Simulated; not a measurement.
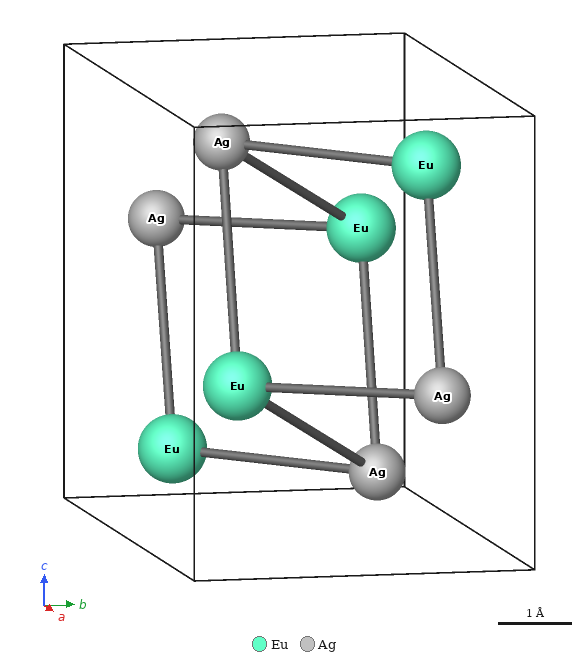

The crystal in a ball-and-stick representation, seen slightly off an axis. The simulation cell is drawn as a box.

```cif
data_structure
_symmetry_space_group_name_H-M 'P 1'
_symmetry_Int_Tables_number 1
_cell_length_a 8.0989
_cell_length_b 4.8007
_cell_length_c 6.3062
_cell_angle_alpha 90.000
_cell_angle_beta 90.000
_cell_angle_gamma 90.000
_cell_volume 245.19
loop_
_atom_site_label
_atom_site_type_symbol
_atom_site_fract_x
_atom_site_fract_y
_atom_site_fract_z
_atom_site_occupancy
Eu1 Eu 0.17900 0.25000 0.13500 1
Eu2 Eu 0.32100 0.75000 0.63500 1
Eu3 Eu 0.67900 0.25000 0.36500 1
Eu4 Eu 0.82100 0.75000 0.86500 1
Ag1 Ag 0.05600 0.25000 0.62000 1
Ag2 Ag 0.44400 0.75000 0.12000 1
Ag3 Ag 0.55600 0.25000 0.88000 1
Ag4 Ag 0.94400 0.75000 0.38000 1
```

The numbers come from DFT, PAW plane waves, PBE, using a kinetic-energy cutoff of 420 eV, 3×5×4 k-mesh, Fermi-Dirac smearing of 0.1 eV, collinear spins.

Question: How large are the site moments, and how do they order?

Answer: In the lowest state found: ferromagnetic (within this cell). Site moments: 4 Eu +6.8 μB. The net spin moment of the whole cell is 28.7 μB, including what lies between the atoms and on sites without an arrow.

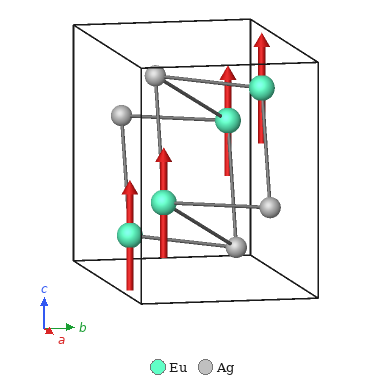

Arrows are the site magnetic moments above 0.25 μB; longer means larger, and red and blue are up and down (without spin-orbit coupling the axis itself is arbitrary).

About the cell: it is a structure as deposited in the Crystallography Open Database, scaled to 102.3 % of the listed volume, and it is unrelaxed. It went into a calculation with the program.

Run time: the run behind this (8 atoms in its input) took 3.6 min on one thread (processor not recorded). The program was a development build.
